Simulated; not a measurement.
TaN: several calculations on one system

### Relaxation

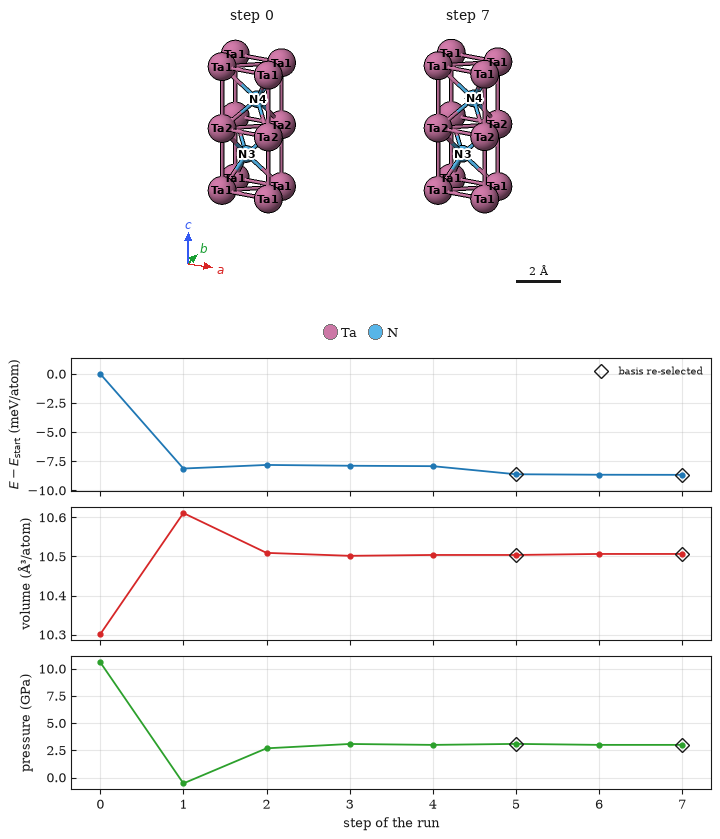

First and last geometry of a relaxation of a crystal of TaN (set up in P6_3/mmc), with the history of the run. Style: ball-and-stick. Shown: the cell of the calculation, slightly off an axis.

Case: relaxed at 3 GPa.

Computed with an electronic-structure code, DFT PBEsol, scalar-relativistic, plane waves, PAW. Settings: plane-wave cutoff 420 eV; k-point mesh 18 × 18 × 8; occupations gaussian; smearing width 0.1 eV; target pressure 3 GPa; no spin polarisation; cell and atoms relaxed; force threshold 0.008 eV/Å; at most 50 steps.

**What do the curves and the structures tell?**

It converged. No atom moves by more than 0.005 Å relative to the cell. The drawn cell changes as follows: a = b 2.863 → 2.881 Å (+0.6 %), c 5.806 → 5.847 Å (+0.7 %); the volume changes by +2.0 %. Near-neighbour distances that change, for instance: Ta1–Ta2 2.903 → 2.924 Å, Ta1–Ta1 2.863 → 2.881 Å, Ta1–N3 2.200 → 2.214 Å. The space group stays P6_3/mmc (No. 194). Over 5 accepted moves (7 points after the start) the energy falls by 8.7 meV per atom. With the target pressure of 3 GPa, the enthalpy E + pV changes by −4.8 meV per atom. All forces vanish by symmetry, so only the cell relaxes. Pressure: 10.60 GPa at the start and 3.00 GPa at the end. The SCF was repeated twice at an unchanged geometry on a basis and grid sized afresh for the cell, which shifted the energy by 0.7 meV per atom at most.

| step | E − E(0), meV/atom | pressure, GPa | volume, Å³/atom | note |
| --- | --- | --- | --- | --- |
| 0 | 0.00 | 10.60 | 10.301 |  |
| 1 | -8.12 | -0.54 | 10.611 |  |
| 2 | -7.81 | 2.68 | 10.509 |  |
| 3 | -7.88 | 3.08 | 10.502 |  |
| 4 | -7.91 | 3.00 | 10.504 |  |
| 5 | -8.61 | 3.09 | 10.504 | same geometry, new basis |
| 6 | -8.65 | 3.00 | 10.507 |  |
| 7 | -8.66 | 3.00 | 10.507 | same geometry, new basis |

### Relaxation

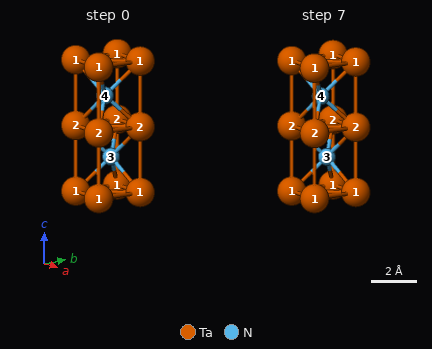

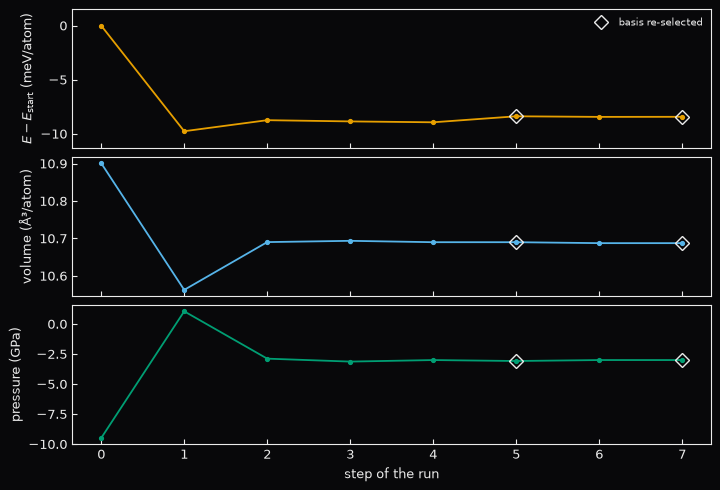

First and last geometry of a relaxation of a crystal of TaN (set up in P6_3/mmc), with the history of the run. The picture is a ball-and-stick view of the cell of the calculation, seen slightly off an axis.

Case: relaxed at -3 GPa.

Theory: DFT PBEsol, scalar-relativistic, plane waves, PAW. Set-up: plane-wave cutoff 420 eV; k-point mesh 18 × 18 × 8; occupations gaussian; smearing width 0.1 eV; target pressure -3 GPa; no spin polarisation; cell and atoms relaxed; force threshold 0.008 eV/Å; at most 50 steps.

Read the history and describe the run.

Answer. It converged. After 5 accepted moves (7 points after the start) the energy has fallen by 8.4 meV per atom. With the target pressure of -3 GPa, the enthalpy E + pV changes by −4.4 meV per atom. All forces vanish by symmetry, so only the cell relaxes. Pressure: −9.49 GPa at the start and −3.00 GPa at the end. At 2 points the geometry stayed and the basis and grid were re-selected for the new cell (energy shift of 0.6 meV per atom at most each time). No atom moves by more than 0.005 Å relative to the cell. The drawn cell changes as follows: a = b 2.917 → 2.899 Å (−0.6 %), c 5.917 → 5.875 Å (−0.7 %); the volume changes by −2.0 %. Among the contacts that change: Ta1–Ta2 2.958 → 2.938 Å, Ta1–Ta1 2.917 → 2.899 Å, Ta1–N3 2.242 → 2.227 Å. The space group stays P6_3/mmc (No. 194).

| step | E − E(0), meV/atom | pressure, GPa | volume, Å³/atom | note |
| --- | --- | --- | --- | --- |
| 0 | 0.00 | -9.49 | 10.901 |  |
| 1 | -9.76 | 1.06 | 10.563 |  |
| 2 | -8.74 | -2.88 | 10.690 |  |
| 3 | -8.85 | -3.13 | 10.694 |  |
| 4 | -8.93 | -3.00 | 10.690 |  |
| 5 | -8.38 | -3.08 | 10.690 | same geometry, new basis |
| 6 | -8.43 | -3.00 | 10.687 |  |
| 7 | -8.43 | -3.00 | 10.687 | same geometry, new basis |

### A change

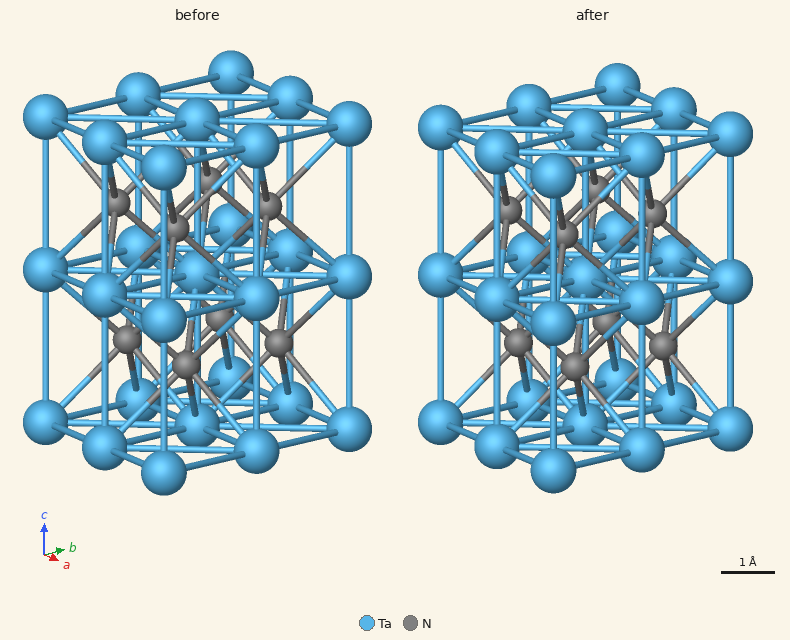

Left: crystalline TaN (set up in P6_3/mmc). Right: the same structure after one change, at the same scale. The picture is a ball-and-stick view of the cell of the calculation, repeated 2 × 2 × 1 with one cell outlined, seen slightly off an axis.

Theory: DFT PBEsol, scalar-relativistic, plane waves, PAW. (plane-wave cutoff 420 eV; k-point mesh 18 × 18 × 8; occupations gaussian; smearing width 0.1 eV; no spin polarisation)

The crystal is put under a hydrostatic pressure of 60 GPa. Cell and atoms are relaxed at that pressure.

Q: And its effect?

A: Energy change: +215 meV per atom. Pressure: 0.0 GPa before, 60.1 GPa after. The volume changes by −12.1 %, with a = b 2.889 → 2.757 Å (−4.6 %), c 5.861 → 5.656 Å (−3.5 %). No atom moves by more than 0.005 Å relative to the cell. Some distances before and after: Ta–Ta 2.889 → 2.757 Å, Ta–Ta 2.930 → 2.828 Å, N–Ta 2.220 → 2.129 Å. The space group stays P6_3/mmc (No. 194).

Time and hardware: 4 of the runs behind this (inputs of 4 atoms) took 11 to 51 s of wall time each, on 1 to 2 threads of Intel Xeon 6975P-C (Granite Rapids) or Intel Xeon Platinum 8488C (Sapphire Rapids). Of these: PBEsol cell relaxation, 11 s on 2 threads. Launch command of the longest: `dft run input.yaml --threads 1 --pin off --max-ram 2560MiB --backend cpu --events-out ev --progress --plain --runs-dir out`. The hosts were shared, so the times are rough. The program was a development build.
